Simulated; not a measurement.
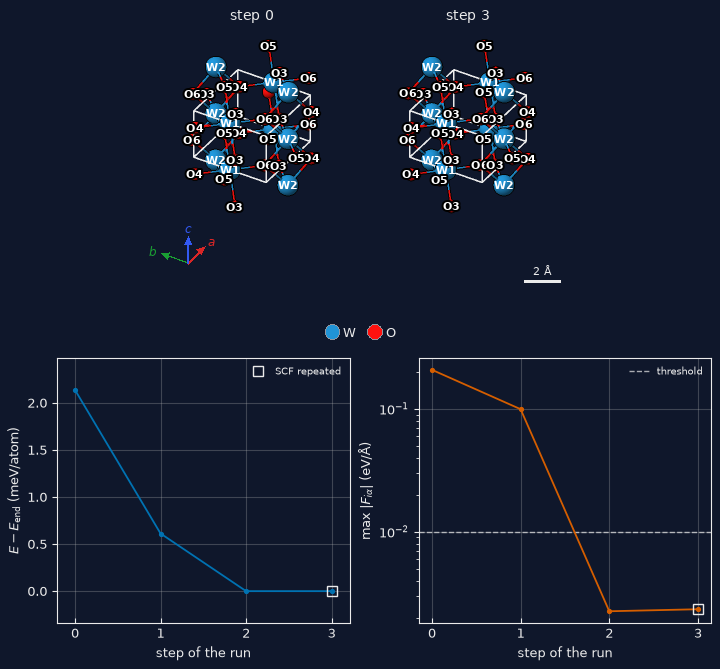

First and last geometry of a relaxation of crystalline WO2 (set up in P2_1/c), with the history of the run. A ball-and-stick model of the cell of the calculation, reduced to other axes, seen from a free direction. Lengths and directions refer to the drawn axes.

Case: the database's cell, atoms relaxed.

Computed with DFT PBE, scalar-relativistic, plane waves, PAW.

Input
```yaml
crystal:
  lattice:
    - [3.2125574343, 0.0, 0.0]
    - [0.0, 4.837014, 0.0]
    - [-3.1778773065, 0.0, 4.8044465663]
  atoms:
    - { symbol: W, position: [0.0, 0.5, 0.0] }
    - { symbol: W, position: [0.0, 0.0, 0.5] }
    - { symbol: O, position: [0.707661, 0.697736, 0.2040495] }
    - { symbol: O, position: [0.292339, 0.197736, 0.2959505] }
    - { symbol: O, position: [0.292339, 0.302264, 0.7959505] }
    - { symbol: O, position: [0.707661, 0.802264, 0.7040495] }
basis:
  ecutwfc: 420
kpoints:
  mp_grid: { grid: [14, 8, 8] }
hamiltonian:
  xc: pbe
scf:
  occupations: { method: gaussian, width: 0.1 }
output:
  forces: true
  stress: true
  eigenvalues: true
relax:
  adjacent_minimum: "off"
  f_tol: 0.01
  max_steps: 40
```

Launched with:
```bash
dft run input.yaml --threads 1 --pin off --max-ram 2560MiB --backend cpu --events-out ev --progress --plain --runs-dir out
```

Read the history and describe the run.

Answer. It converged. After 2 accepted moves (3 points after the start) the energy has fallen by 2.1 meV per atom. The largest force component goes from 0.21 to 0.0023 eV/Å. 1 step only repeated the SCF at the same geometry. The largest moves, 0.029 Å, are those of O3, O4, O5 and O6. O4 goes along [0 −1 −1]. W stays in place. The cell stays as it was. Some distances before and after: W1–O3 2.097 → 2.120 Å, W1–O4 2.039 → 2.023 Å. The space group stays P2_1/c (No. 14).

```
step  E − E(0), meV/atom  largest force component, eV/Å                         note
   0                0.00                         0.2080                             
   1               -1.53                         0.0994                             
   2               -2.14                         0.0023                             
   3               -2.14                         0.0023  same geometry, SCF repeated
```

Timing: the PBE relaxation behind this (6 atoms in its input) needed 2.8 min of wall time on one thread of AMD EPYC (Zen 3), with a peak memory of 0.75 GiB. The host was shared, so the time is rough. The program was a development build.
